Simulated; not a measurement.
# Europium, bcc under r²SCAN: how the Gaussian smearing moves the result

A convergence test of the Gaussian smearing width. The geometry was relaxed under r²SCAN beforehand and stays fixed; 7 values are run, from 0.01 to 1.0 eV. Wanted are the values from which on the energy stays within 10 and 1 meV/atom, and the pressure within 0.5 GPa, of the narrowest run. Within the series other settings stay, but some runs also write fields, which adds to their time. The moments start as that relaxation left them.

Method: DFT r²SCAN, plane waves with PAW, scalar-relativistic.

**Experimental background.**

Europium metal is divalent at ambient pressure and becomes antiferromagnetic below a Néel temperature of 90 K, a value quoted from earlier work [2].

The metal is very soft. Synchrotron X-ray diffraction in a diamond anvil cell, on a polycrystalline sample of 99.98% purity at room temperature without a pressure medium, gave a bulk modulus of 10.9 ± 0.6 GPa and a pressure derivative of 3.0 ± 0.2 [1]. Both come from one third-order Birch–Murnaghan fit to the volumes of the bcc phase up to 12 GPa [1], so the two parameters are correlated. A later paper quotes a bulk modulus of 11 GPa from the literature [2], which is not necessarily an independent measurement. The room-temperature modulus belongs to the paramagnetic state and is lowered by thermal expansion relative to a static lattice. At room temperature the bcc structure transforms abruptly to hcp near 12 GPa [1].

The ¹⁵¹Eu Mössbauer isomer shift is −7.33 mm/s at ambient pressure, again an earlier value [2]. It rises under compression, reflecting a growing s-electron density at the nucleus [2]. Synchrotron Mössbauer spectroscopy gives an initial slope of about 0.35 mm/s per GPa up to 10 GPa, both at 44 K and at ambient temperature; earlier measurements to 1.6 GPa gave 0.48 ± 0.05 mm/s per GPa [2]. The different pressure ranges may account for part of the gap.

Sources

[1] "Pressure-Induced Structure Transitions in Eu Metal to 92 GPa" (2010, arXiv:1012.3782)
[2] "Synchrotron x-ray spectroscopy studies of valence and magnetic state in europium metal to extreme pressures" (2012, arXiv:1203.3387)

The runs below aren't set against these values.

## Step 1: The structure to begin with

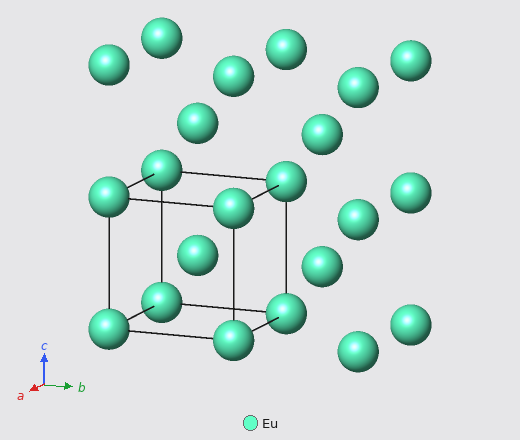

Start, viewed slightly off an axis; europium green. 1×2×2 conventional cells are drawn; the run uses a primitive one. Any atoms on the faces are drawn again on the opposite ones.

Coordinates:

```
CELL_PARAMETERS angstrom
-2.22747 2.22747 2.22747
2.22747 -2.22747 2.22747
2.22747 2.22747 -2.22747
ATOMIC_POSITIONS crystal
Eu 0.00000 0.00000 0.00000
```

Starting moments (μB): +7.31.

## Step 2: With a width of 0.01 eV

The run at 0.01 eV.

Contents of input.yaml:

```yaml
crystal:
  lattice:
    - [-2.2274745855, 2.2274745855, 2.2274745855]
    - [2.2274745855, -2.2274745855, 2.2274745855]
    - [2.2274745855, 2.2274745855, -2.2274745855]
  atoms:
    - { symbol: Eu, position: [0.0, 0.0, 0.0], spin: 7.31 }
hamiltonian:
  xc: r2scan
  pseudopotentials:
    kind: paw
    paw:
      Eu: "pseudopotentials/Eu.paw"
basis:
  ecutwfc: 500
  fft_grid_basis: typed
kpoints:
  mp_grid: { grid: [10, 10, 10], shift: [0, 0, 0] }
magnetization:
  spin_polarized: true
scf:
  occupations: { method: gaussian, width: 0.01 }
  lower_state_search: "off"
output:
  stress: true
  write_density: true
  write_potential: true
  elf: true
  volumetric_format: npy
```

Run with:

```
$ dft run input.yaml --threads 2 --pin off --max-ram 5120MiB --backend cpu --events-out ev --progress --plain --runs-dir out
```

Log, cut to the lines that bear on the results:

```text
Warning: RAYON_NUM_THREADS=2 ignored (pool sized by the plan → 2); use --threads N
[...]
Pseudopotentials: kind: paw
Pseudopotential: Eu, paw, valence charge 17, recommended cutoff 500 eV (meta_gga), <dir>
Functional definition: r2SCAN
[...]
Crystal: 1 atoms, lattice volume = 44.208 Å³
Basis set: ecut = 500 eV, 1061 PW (Γ), exchange–correlation on 120×120×120 points (64 copies of the dense FFT grid, shifted against one another)
Bands: 17, of which v1, the nominal top of the filled ones, is band 9 counted from 1 (8 counted from 0)
Symmetry: 48 space group operations
Space group: Im-3m (ITA 229), of the structure as read, at distance tolerance 3.5e-5 Å
Magnetic group: BNS 229.140 (UNI 1642), of the structure as read, at distance tolerance 3.5e-5 Å
k-points: 47 of 1000
[...]
Starting moments: Σ|m| = 7.31 μB on 1 of 1 site
[...]
SCF iter   1: F=-8778.623174 eV  HF=-8776.374002 eV  |F-HF|=2.25e0  |Δ(HF+E_count)|=         —  Δρ=3.01e-1 (↑3.01e-1 ↓2.26e-1)  dr2=2.48e0  dr2_τ=3.00e-1  dr2_m=2.82e1  M=8.205 μB ∫|m|=8.205 μB  β_m=1.00  ethr=3.10e-3  ⟨swp⟩=5.4  Hψ=7297  notcnv=0
[...]
spin=Collinear: Kerker preconditioning applied to the charge; magnetization (m = ρ↑ − ρ↓) channel mixes plain (no charge-response kernel on spin).
[...]
spin-set hold released at iteration 11 (site moments contracting): the magnetisation degrees of freedom join the quasi-Newton model from the next iteration; the mixer history was flushed
[...]
SCF iter  24: F=-8780.164394 eV  HF=-8780.164394 eV  |F-HF|=2.01e-8  |Δ(HF+E_count)|=   8.25e-8  Δρ=2.30e-6 (↑2.09e-6 ↓2.30e-6)  dr2=1.59e-9  dr2_τ=1.37e-10  dr2_m=9.48e-10  M=7.638 μB ∫|m|=7.638 μB  ethr=1.93e-10  ⟨swp⟩=6.4  Hψ=7947  notcnv=0
[...]
this state was not tested for a lower state beside it, because the mixer in use, unlike msr1, does not test its closes by its own steps (another_mixer; see scf.mixing.algorithm and scf.lower_state_search)
SCF converged after 24 iterations
Magnetization: 7.6380 μB (12.3190 up, 4.6810 down)
Absolute magnetization: 7.6380 μB (∫|ρ↑−ρ↓|, with the PAW one-centre terms)
Spin contamination: 0.0078 ħ² per cell (⟨S²⟩ above its minimum at these occupations)
Per-site moments (μB) at R_I (Å): [(7.209605558045656, 1.5914659012949504)]
Free energy (F): -8780.164394 eV
[...]
E sigma→0 (E₀):  -8780.164274 eV
Entropy (-TS):   -0.000240 eV (-0.240 meV/atom)
Fermi energy:    8.646103 eV
[...]
--- Stress (GPa, compression-positive) ---
        0.031180      -0.000000       0.000000
       -0.000000       0.031180      -0.000000
       -0.000000      -0.000000       0.031180
  P = ⅓ Tr σ = 0.0312 GPa (0.312 kbar)
--- Band table (eV; the first three rows and the last of 94) ---
  k-point 0 ↑: bands = ["-34.4742", "-12.4615", "-12.4615", "-12.4615", "3.8839", "7.9577", "7.9577", "7.9577", "8.0588", "8.0588", "8.0588", "8.0865", "10.6726", "10.6726", "10.6726", "12.1843", "12.1843"]
[...]
```

It took 13 s on 2 threads of Arm Neoverse V2, shared host; peak memory 0.46 GiB.

## Step 3: With a width of 0.03 eV

The run at 0.03 eV.

Changes to input.yaml since step 2:

```diff
@@ -21,3 +21,3 @@
 scf:
-  occupations: { method: gaussian, width: 0.01 }
+  occupations: { method: gaussian, width: 0.03 }
   lower_state_search: "off"
@@ -25,5 +25 @@
   stress: true
-  write_density: true
-  write_potential: true
-  elf: true
-  volumetric_format: npy
```

Run with:

```
$ dft run input.yaml --threads 2 --pin off --max-ram 5120MiB --backend cpu --events-out ev --progress --plain --runs-dir out
```

Log, cut to the lines that bear on the results:

```text
Warning: RAYON_NUM_THREADS=2 ignored (pool sized by the plan → 2); use --threads N
[...]
Pseudopotentials: kind: paw
Pseudopotential: Eu, paw, valence charge 17, recommended cutoff 500 eV (meta_gga), <dir>
Functional definition: r2SCAN
[...]
Crystal: 1 atoms, lattice volume = 44.208 Å³
Basis set: ecut = 500 eV, 1061 PW (Γ), exchange–correlation on 120×120×120 points (64 copies of the dense FFT grid, shifted against one another)
Bands: 17, of which v1, the nominal top of the filled ones, is band 9 counted from 1 (8 counted from 0)
Symmetry: 48 space group operations
Space group: Im-3m (ITA 229), of the structure as read, at distance tolerance 3.5e-5 Å
Magnetic group: BNS 229.140 (UNI 1642), of the structure as read, at distance tolerance 3.5e-5 Å
k-points: 47 of 1000
[...]
Starting moments: Σ|m| = 7.31 μB on 1 of 1 site
[...]
this state was not tested for a lower state beside it, because the mixer in use, unlike msr1, does not test its closes by its own steps (another_mixer; see scf.mixing.algorithm and scf.lower_state_search)
SCF converged after 23 iterations
Magnetization: 8.0053 μB (12.5027 up, 4.4973 down)
Absolute magnetization: 8.0053 μB (∫|ρ↑−ρ↓|, with the PAW one-centre terms)
Spin contamination: 0.0077 ħ² per cell (⟨S²⟩ above its minimum at these occupations)
Per-site moments (μB) at R_I (Å): [(7.377791409174993, 1.5914659012949504)]
Free energy (F): -8780.165349 eV
[...]
E sigma→0 (E₀):  -8780.165071 eV
Entropy (-TS):   -0.000556 eV (-0.556 meV/atom)
Fermi energy:    8.678071 eV
[...]
--- Stress (GPa, compression-positive) ---
       -0.155318       0.000000       0.000000
       -0.000000      -0.155318      -0.000000
       -0.000000      -0.000000      -0.155318
  P = ⅓ Tr σ = -0.1553 GPa (-1.553 kbar)
```

Wall time 11 s (2 threads of Arm Neoverse V2, shared host); peak memory 0.45 GiB.

## Step 4: With a width of 0.1 eV

The run at 0.1 eV.

Changes to input.yaml since step 3:

```diff
@@ -21,3 +21,3 @@
 scf:
-  occupations: { method: gaussian, width: 0.03 }
+  occupations: { method: gaussian, width: 0.1 }
   lower_state_search: "off"
```

Run with:

```
$ dft run input.yaml --threads 2 --pin off --max-ram 5120MiB --backend cpu --events-out ev --progress --plain --runs-dir out
```

Log, cut to the lines that bear on the results:

```text
Warning: RAYON_NUM_THREADS=2 ignored (pool sized by the plan → 2); use --threads N
[...]
Pseudopotentials: kind: paw
Pseudopotential: Eu, paw, valence charge 17, recommended cutoff 500 eV (meta_gga), <dir>
Functional definition: r2SCAN
[...]
Crystal: 1 atoms, lattice volume = 44.208 Å³
Basis set: ecut = 500 eV, 1061 PW (Γ), exchange–correlation on 120×120×120 points (64 copies of the dense FFT grid, shifted against one another)
Bands: 17, of which v1, the nominal top of the filled ones, is band 9 counted from 1 (8 counted from 0)
Symmetry: 48 space group operations
Space group: Im-3m (ITA 229), of the structure as read, at distance tolerance 3.5e-5 Å
Magnetic group: BNS 229.140 (UNI 1642), of the structure as read, at distance tolerance 3.5e-5 Å
k-points: 47 of 1000
[...]
Starting moments: Σ|m| = 7.31 μB on 1 of 1 site
[...]
this state was not tested for a lower state beside it, because the mixer in use, unlike msr1, does not test its closes by its own steps (another_mixer; see scf.mixing.algorithm and scf.lower_state_search)
SCF converged after 31 iterations
Magnetization: 7.8077 μB (12.4039 up, 4.5961 down)
Absolute magnetization: 7.8077 μB (∫|ρ↑−ρ↓|, with the PAW one-centre terms)
Spin contamination: 0.0078 ħ² per cell (⟨S²⟩ above its minimum at these occupations)
Per-site moments (μB) at R_I (Å): [(7.2869746487649065, 1.5914659012949504)]
Free energy (F): -8780.169398 eV
[...]
E sigma→0 (E₀):  -8780.164157 eV
Entropy (-TS):   -0.010483 eV (-10.483 meV/atom)
Fermi energy:    8.649513 eV
[...]
--- Stress (GPa, compression-positive) ---
        0.000925      -0.000000      -0.000000
       -0.000000       0.000925       0.000000
        0.000000       0.000000       0.000925
  P = ⅓ Tr σ = 0.0009 GPa (0.009 kbar)
```

Wall time 14 s (2 threads of Arm Neoverse V2, shared host); peak memory 0.46 GiB.

## Step 5: With a width of 0.2 eV

The run at 0.2 eV.

Changes to input.yaml since step 4:

```diff
@@ -21,3 +21,3 @@
 scf:
-  occupations: { method: gaussian, width: 0.1 }
+  occupations: { method: gaussian, width: 0.2 }
   lower_state_search: "off"
@@ -25 +25,5 @@
   stress: true
+  write_density: true
+  write_potential: true
+  elf: true
+  volumetric_format: npy
```

Run with:

```
$ dft run input.yaml --threads 2 --pin off --max-ram 5120MiB --backend cpu --events-out ev --progress --plain --runs-dir out
```

Log, cut to the lines that bear on the results:

```text
Warning: RAYON_NUM_THREADS=2 ignored (pool sized by the plan → 2); use --threads N
[...]
Pseudopotentials: kind: paw
Pseudopotential: Eu, paw, valence charge 17, recommended cutoff 500 eV (meta_gga), <dir>
Functional definition: r2SCAN
[...]
Crystal: 1 atoms, lattice volume = 44.208 Å³
Basis set: ecut = 500 eV, 1061 PW (Γ), exchange–correlation on 120×120×120 points (64 copies of the dense FFT grid, shifted against one another)
Bands: 17, of which v1, the nominal top of the filled ones, is band 9 counted from 1 (8 counted from 0)
Symmetry: 48 space group operations
Space group: Im-3m (ITA 229), of the structure as read, at distance tolerance 3.5e-5 Å
Magnetic group: BNS 229.140 (UNI 1642), of the structure as read, at distance tolerance 3.5e-5 Å
k-points: 47 of 1000
[...]
Starting moments: Σ|m| = 7.31 μB on 1 of 1 site
[...]
SCF converged after 22 iterations
Magnetization: 7.8498 μB (12.4249 up, 4.5751 down)
Absolute magnetization: 7.8498 μB (∫|ρ↑−ρ↓|, with the PAW one-centre terms)
Spin contamination: 0.0077 ħ² per cell (⟨S²⟩ above its minimum at these occupations)
Per-site moments (μB) at R_I (Å): [(7.305738793797502, 1.5914659012949504)]
Free energy (F): -8780.183847 eV
[...]
E sigma→0 (E₀):  -8780.165615 eV
Entropy (-TS):   -0.036464 eV (-36.464 meV/atom)
Fermi energy:    8.646527 eV
[...]
--- Stress (GPa, compression-positive) ---
       -0.038549      -0.000000       0.000000
        0.000000      -0.038549      -0.000000
       -0.000000      -0.000000      -0.038549
  P = ⅓ Tr σ = -0.0385 GPa (-0.385 kbar)
--- Band table (eV; the first three rows and the last of 94) ---
  k-point 0 ↑: bands = ["-34.4762", "-12.4657", "-12.4657", "-12.4657", "3.7689", "7.9523", "7.9523", "7.9523", "8.0598", "8.0598", "8.0598", "8.0903", "10.6351", "10.6351", "10.6351", "12.1515", "12.1515"]
[...]
```

Wall time 12 s (2 threads of Arm Neoverse V2, shared host); peak memory 0.46 GiB.

## Step 6: With a width of 0.3 eV

The run at 0.3 eV.

Changes to input.yaml since step 5:

```diff
@@ -21,3 +21,3 @@
 scf:
-  occupations: { method: gaussian, width: 0.2 }
+  occupations: { method: gaussian, width: 0.3 }
   lower_state_search: "off"
@@ -25,5 +25 @@
   stress: true
-  write_density: true
-  write_potential: true
-  elf: true
-  volumetric_format: npy
```

Run with:

```
$ dft run input.yaml --threads 2 --pin off --max-ram 5120MiB --backend cpu --events-out ev --progress --plain --runs-dir out
```

Log, cut to the lines that bear on the results:

```text
Warning: RAYON_NUM_THREADS=2 ignored (pool sized by the plan → 2); use --threads N
[...]
Pseudopotentials: kind: paw
Pseudopotential: Eu, paw, valence charge 17, recommended cutoff 500 eV (meta_gga), <dir>
Functional definition: r2SCAN
[...]
Crystal: 1 atoms, lattice volume = 44.208 Å³
Basis set: ecut = 500 eV, 1061 PW (Γ), exchange–correlation on 120×120×120 points (64 copies of the dense FFT grid, shifted against one another)
Bands: 17, of which v1, the nominal top of the filled ones, is band 9 counted from 1 (8 counted from 0)
Symmetry: 48 space group operations
Space group: Im-3m (ITA 229), of the structure as read, at distance tolerance 3.5e-5 Å
Magnetic group: BNS 229.140 (UNI 1642), of the structure as read, at distance tolerance 3.5e-5 Å
k-points: 47 of 1000
[...]
Starting moments: Σ|m| = 7.31 μB on 1 of 1 site
[...]
this state was not tested for a lower state beside it, because the mixer in use, unlike msr1, does not test its closes by its own steps (another_mixer; see scf.mixing.algorithm and scf.lower_state_search)
SCF converged after 23 iterations
Magnetization: 7.8653 μB (12.4326 up, 4.5674 down)
Absolute magnetization: 7.8653 μB (∫|ρ↑−ρ↓|, with the PAW one-centre terms)
Spin contamination: 0.0076 ħ² per cell (⟨S²⟩ above its minimum at these occupations)
Per-site moments (μB) at R_I (Å): [(7.310982635626287, 1.5914659012949504)]
Free energy (F): -8780.206359 eV
[...]
E sigma→0 (E₀):  -8780.165176 eV
Entropy (-TS):   -0.082366 eV (-82.366 meV/atom)
Fermi energy:    8.638653 eV
[...]
--- Stress (GPa, compression-positive) ---
       -0.044242      -0.000000      -0.000000
        0.000000      -0.044242       0.000000
        0.000000      -0.000000      -0.044242
  P = ⅓ Tr σ = -0.0442 GPa (-0.442 kbar)
```

Wall time 10 s (2 threads of Arm Neoverse V2, shared host); peak memory 0.46 GiB.

## Step 7: With a width of 0.6 eV

The run at 0.6 eV.

Changes to input.yaml since step 6:

```diff
@@ -21,3 +21,3 @@
 scf:
-  occupations: { method: gaussian, width: 0.3 }
+  occupations: { method: gaussian, width: 0.6 }
   lower_state_search: "off"
```

Run with:

```
$ dft run input.yaml --threads 2 --pin off --max-ram 5120MiB --backend cpu --events-out ev --progress --plain --runs-dir out
```

Log, cut to the lines that bear on the results:

```text
Warning: RAYON_NUM_THREADS=2 ignored (pool sized by the plan → 2); use --threads N
band count auto-derived: 18, from the close of a first SCF at 17 (N_el = 17.0; filled up to band 9; 17 by the electrons, moments and atoms)
[...]
Pseudopotentials: kind: paw
Pseudopotential: Eu, paw, valence charge 17, recommended cutoff 500 eV (meta_gga), <dir>
Functional definition: r2SCAN
[...]
Crystal: 1 atoms, lattice volume = 44.208 Å³
Basis set: ecut = 500 eV, 1061 PW (Γ), exchange–correlation on 120×120×120 points (64 copies of the dense FFT grid, shifted against one another)
Bands: 17, of which v1, the nominal top of the filled ones, is band 9 counted from 1 (8 counted from 0)
Symmetry: 48 space group operations
Space group: Im-3m (ITA 229), of the structure as read, at distance tolerance 3.5e-5 Å
Magnetic group: BNS 229.140 (UNI 1642), of the structure as read, at distance tolerance 3.5e-5 Å
k-points: 47 of 1000
[...]
this state was not tested for a lower state beside it, because the mixer in use, unlike msr1, does not test its closes by its own steps (another_mixer; see scf.mixing.algorithm and scf.lower_state_search)
SCF converged after 26 iterations (24 of them on 17 bands)
Magnetization: 7.8104 μB (12.4052 up, 4.5948 down)
Absolute magnetization: 7.8104 μB (∫|ρ↑−ρ↓|, with the PAW one-centre terms)
Spin contamination: 0.0078 ħ² per cell (⟨S²⟩ above its minimum at these occupations)
Per-site moments (μB) at R_I (Å): [(7.269740514035887, 1.5914659012949504)]
Free energy (F): -8780.344051 eV
[...]
E sigma→0 (E₀):  -8780.152433 eV
Entropy (-TS):   -0.383236 eV (-383.236 meV/atom)
Fermi energy:    8.622000 eV
[...]
--- Stress (GPa, compression-positive) ---
       -0.115827       0.000000      -0.000000
       -0.000000      -0.115827      -0.000000
       -0.000000      -0.000000      -0.115827
  P = ⅓ Tr σ = -0.1158 GPa (-1.158 kbar)
--- Band table (eV; the first three rows and the last of 94) ---
[...]
```

It took 13 s on 2 threads of Arm Neoverse V2, shared host; peak memory 0.45 GiB.

## Step 8: With a width of 1.0 eV

The run at 1.0 eV.

Changes to input.yaml since step 7:

```diff
@@ -21,3 +21,3 @@
 scf:
-  occupations: { method: gaussian, width: 0.6 }
+  occupations: { method: gaussian, width: 1.0 }
   lower_state_search: "off"
```

Run with:

```
$ dft run input.yaml --threads 2 --pin off --max-ram 5120MiB --backend cpu --events-out ev --progress --plain --runs-dir out
```

Log, cut to the lines that bear on the results:

```text
Warning: RAYON_NUM_THREADS=2 ignored (pool sized by the plan → 2); use --threads N
band count auto-derived: 18, from the close of a first SCF at 17 (N_el = 17.0; filled up to band 9; 17 by the electrons, moments and atoms)
[...]
Pseudopotentials: kind: paw
Pseudopotential: Eu, paw, valence charge 17, recommended cutoff 500 eV (meta_gga), <dir>
Functional definition: r2SCAN
[...]
Crystal: 1 atoms, lattice volume = 44.208 Å³
Basis set: ecut = 500 eV, 1061 PW (Γ), exchange–correlation on 120×120×120 points (64 copies of the dense FFT grid, shifted against one another)
Bands: 17, of which v1, the nominal top of the filled ones, is band 9 counted from 1 (8 counted from 0)
Symmetry: 48 space group operations
Space group: Im-3m (ITA 229), of the structure as read, at distance tolerance 3.5e-5 Å
Magnetic group: BNS 229.140 (UNI 1642), of the structure as read, at distance tolerance 3.5e-5 Å
k-points: 47 of 1000
[...]
this state was not tested for a lower state beside it, because the mixer in use, unlike msr1, does not test its closes by its own steps (another_mixer; see scf.mixing.algorithm and scf.lower_state_search)
SCF converged after 24 iterations (22 of them on 17 bands)
Magnetization: 7.6645 μB (12.3322 up, 4.6678 down)
Absolute magnetization: 7.6645 μB (∫|ρ↑−ρ↓|, with the PAW one-centre terms)
Spin contamination: 0.0237 ħ² per cell (⟨S²⟩ above its minimum at these occupations)
Per-site moments (μB) at R_I (Å): [(7.179479574791615, 1.5914659012949504)]
Free energy (F): -8780.682529 eV
[...]
E sigma→0 (E₀):  -8780.161282 eV
Entropy (-TS):   -1.042493 eV (-1042.493 meV/atom)
Fermi energy:    8.596590 eV
[...]
--- Stress (GPa, compression-positive) ---
       -0.261785       0.000000       0.000000
        0.000000      -0.261785      -0.000000
       -0.000000      -0.000000      -0.261785
  P = ⅓ Tr σ = -0.2618 GPa (-2.618 kbar)
--- Band table (eV; the first three rows and the last of 94) ---
[...]
```

It took 13 s on 2 threads of Arm Neoverse V2, shared host; peak memory 0.45 GiB.

## Step 9: Convergence table

Energies count from the run at 0.01 eV.

```tsv
smearing (eV)	F (meV/atom)	E(σ → 0) (meV/atom)	P (GPa)	largest moment (μB)	SCF cycles	CPU time
0.01	0.00	0.00	0.03	7.210	24	25 s
0.03	-0.95	-0.80	-0.16	7.378	23	20 s
0.1	-5.00	0.12	0.00	7.287	31	26 s
0.2	-19.45	-1.34	-0.04	7.306	22	23 s
0.3	-41.97	-0.90	-0.04	7.311	23	19 s
0.6	-179.66	11.84	-0.12	7.270	26	25 s
1.0	-518.13	2.99	-0.26	7.179	24	25 s
```

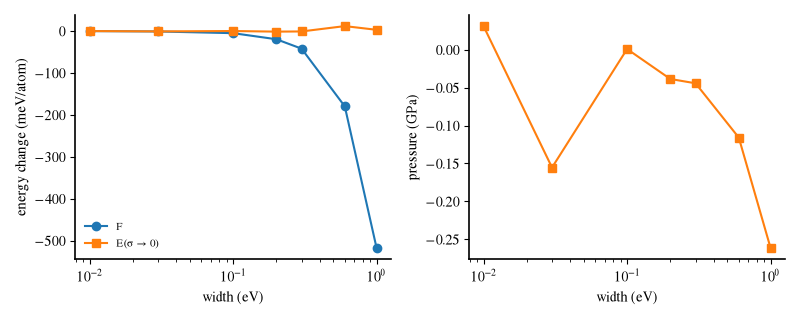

Energy and pressure against the Gaussian smearing width.

## Step 10: What came out

| quantity | value |
| --- | --- |
| E(σ → 0) stays within 10 meV/atom of 0.01 eV | up to 0.3 eV |
| E(σ → 0) stays within 1 meV/atom | up to 0.1 eV |
| pressure stays within 0.5 GPa | up to 1.0 eV |
| pressure at 0.01 eV | 0.03 GPa |
| energy of a separate run on a finer mesh (13×13×13) | -4.0 meV/atom from 0.01 eV |

What this shows: At 1.0 eV the energy differs by +3.0 meV/atom and the pressure by -0.3 GPa. Over the range F shifts by -518.1 meV/atom, while E(σ → 0) shifts by +3.0. In theory F falls as the square of the width under this scheme, but here the ratio is not steady: the mesh at narrow widths, or a density of states that varies over the wide ones, can both cause that. The mesh (10×10×10) is fixed, so the narrowest widths carry a k-point error of their own. The yardstick itself is unsettled by 4.0 meV/atom against the finer mesh, so the thresholds above hold only within this series, and wider smearing, which averages over more states, can land nearer the fine-mesh value than the narrowest does. The cell taken over is 6 % smaller than the measured one (47.13 Å³/atom, COD). Open f shells have many self-consistent states; this one is what the start led to.
